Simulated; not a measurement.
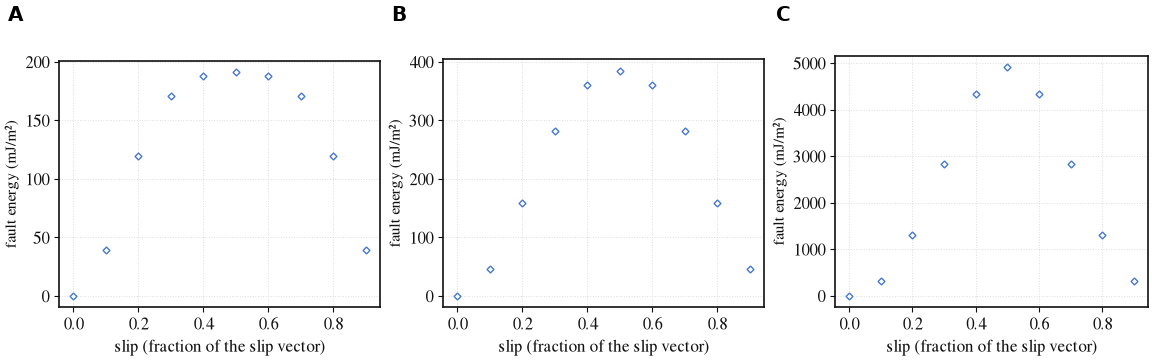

Each panel shows the fault energy against slip for one of these solids: ScAl, Cmcm (No. 63), 19.7 Å³/atom; Ti, Fm-3m (No. 225), 16.7 Å³/atom; W, Im-3m (No. 229), 16.3 Å³/atom.

Calculation: rigid slide of a crystal across a plane by tilting cell vector c, one fault a cell, unrelaxed, by plane-wave density functional theory with PAW datasets, free energies less that of the undisturbed cell, pressure positive in compression; scalar-relativistic. Level: PBEsol, no spin polarisation.

### Which panel belongs to which solid?

A is Ti (fault energy from 0.0 mJ/m² to 191.0 mJ/m²); B is ScAl (fault energy from 0.0 mJ/m² to 384.8 mJ/m²); C is W (fault energy from 0.0 mJ/m² to 4916.1 mJ/m²).

For Ti, limits of the calculation: reference crystal is not relaxed.

For W, limits of the calculation: atoms far too close at some points of the scan; reference crystal is not relaxed.

Cost: 18 of the runs behind this (PBEsol single point; inputs of 4 to 8 atoms) took 11 to 84 s of wall time each (median 20 s), on 2 threads of various Arm Neoverse and Intel Xeon processors. The hosts were shared, and the program was a development build.
